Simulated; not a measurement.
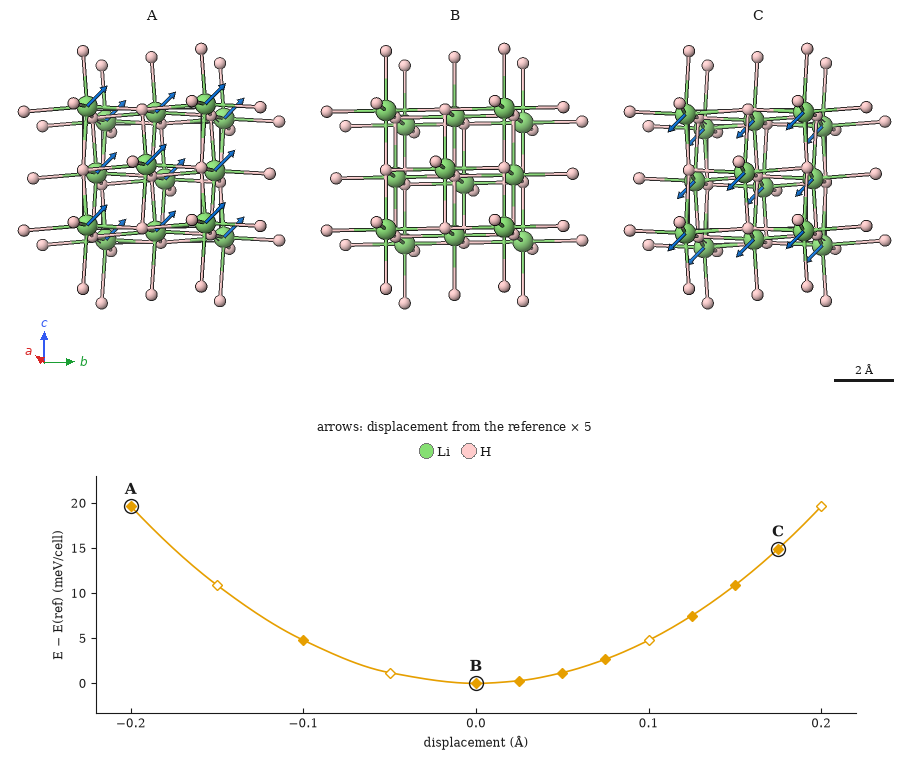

A crystal of LiH (Fm-3m): the whole Li sublattice is shifted rigidly, towards the nearest copy of atom 1 (Li) at 2.874 Å, all else fixed. The lettered frames are marked on the plot. Hollow markers are points alike by symmetry, not computed again. Style: ball-and-stick. Shown: the conventional cell (4 times the calculation's cell), along the a axis, with a slight tilt. Blue arrows: displacements from the reference. Lengths and directions refer to the drawn axes.

The calculation used DFT PBE, scalar-relativistic, plane waves, PAW. Set-up: plane-wave cutoff 420 eV; k-point mesh 10 × 10 × 10; occupations gaussian; smearing width 0.05 eV; no spin polarisation. Energies (free energies at the smearing named) are counted from the cell as listed in its source, which wasn't relaxed.

**What does the scan show?**

The lowest computed point lies at the displacement 0.00 Å (0.0 meV/cell). At the ends of the scan the energy is 19.6 meV/cell (−0.20 Å) and 19.6 meV/cell (0.20 Å). A fit over the points gives a curvature at zero of about 0.95 eV/Å² per cell. The well is symmetric. At the highest point the shortest interatomic distance is 1.90 Å, against 2.03 Å in the reference. The distortion takes the space group from Fm-3m to Imm2.

Time and hardware: 9 of the runs behind this (PBE single point; inputs of 2 atoms) took 0.43 to 1.9 s of wall time each (median 1.4 s), on one thread of Arm Neoverse V2. Launch command: `dft run input.yaml --threads 1 --pin off --max-ram 2560MiB --backend cpu --events-out ev --progress --plain --runs-dir out`. The hosts were shared, and the program was a development build.
